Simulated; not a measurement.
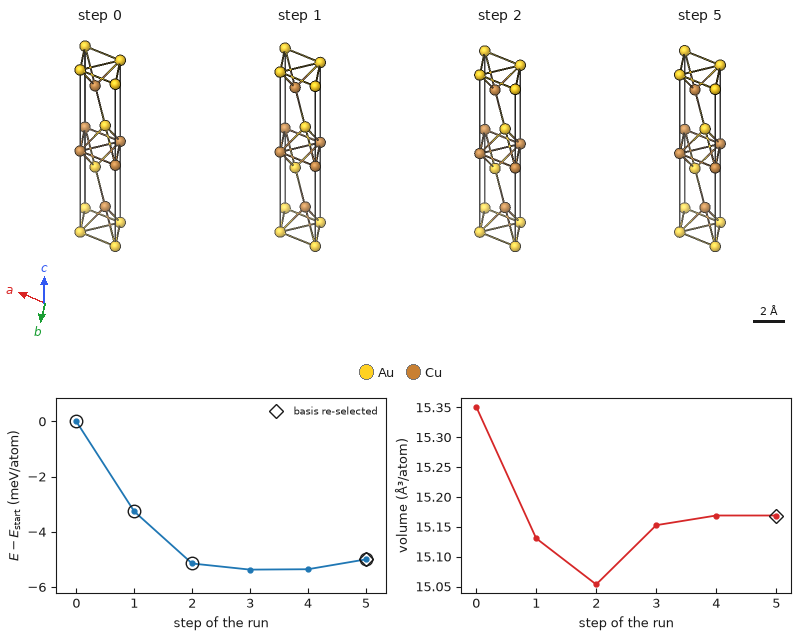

Frames of a relaxation of crystalline CuAu (set up in R-3m), marked on the history of the run. A ball-and-stick model of the conventional cell (3 times the calculation's cell), seen from a free direction. Lengths and directions refer to the drawn axes.

The run lets cell and atoms move.

The calculation used Kohn-Sham DFT of a periodic cell, HSE06, built-in PAW.

The input:
```yaml
crystal:
  lattice:
    - [1.4430568479, 0.8331492596, 4.2561707609]
    - [-1.4430568479, 0.8331492596, 4.2561707609]
    - [0.0, -1.6662985192, 4.2561707609]
  atoms:
    - { symbol: Au, position: [0.0, 0.0, 0.0] }
    - { symbol: Cu, position: [0.5, 0.5, 0.5] }
hamiltonian:
  xc: hse06
  pseudopotentials: { kind: paw }
kpoints:
  mp_grid: { grid: [6, 6, 6] }
scf:
  occupations: { method: fermi_dirac, width: 0.05 }
output:
  forces: true
  stress: true
  eigenvalues: true
  write_density: true
  write_potential: true
  elf: true
  volumetric_format: npy
relax:
  f_tol: 0.01
  max_steps: 40
  cell: { stress_tol: 0.05 }
```

Run as
```bash
dft run input.yaml --threads 2 --pin off --max-ram 5632MiB --backend cpu --events-out ev --progress --plain --runs-dir out
```

Q: What happens along the run?

A: No atom moves by more than 0.005 Å relative to the cell. The volume changes by −1.2 %, with a = b 2.886 → 2.913 Å (+0.9 %), c 12.769 → 12.389 Å (−3.0 %). Some distances before and after: Au–Cu 2.703 → 2.663 Å, Cu–Cu 2.886 → 2.913 Å, Au–Au 2.886 → 2.913 Å. The space group stays R-3m (No. 166). Over 4 accepted moves (5 points after the start) the energy falls by 5.0 meV per atom. All forces vanish by symmetry, so only the cell relaxes. Pressure: −1.66 GPa at the start and 0.01 GPa at the end. At 1 point the geometry stayed and the basis and grid were re-selected for the new cell (energy shift of 0.4 meV per atom at most each time). Energy changes below include the shifts from bases selected anew. From step 0 to 1: volume −1.4 %, energy −3.3 meV per atom. From step 1 to 2: volume −0.5 %, energy −1.9 meV per atom. From step 2 to 5: volume +0.8 %, energy +0.1 meV per atom.

```
step  E − E(0), meV/atom  pressure, GPa  volume, Å³/atom                      note
   0                0.00          -1.66           15.351                          
   1               -3.26           0.20           15.131                          
   2               -5.15           1.04           15.054                          
   3               -5.37           0.14           15.153                          
   4               -5.35           0.00           15.169                          
   5               -5.00           0.01           15.169  same geometry, new basis
```

A run of the HSE06 cell relaxation behind this (2 atoms in its input) took 2.3 min of wall time on 2 threads of Arm Neoverse V1, with a peak memory of 1.4 GiB. The host was shared, and the program was a development build.
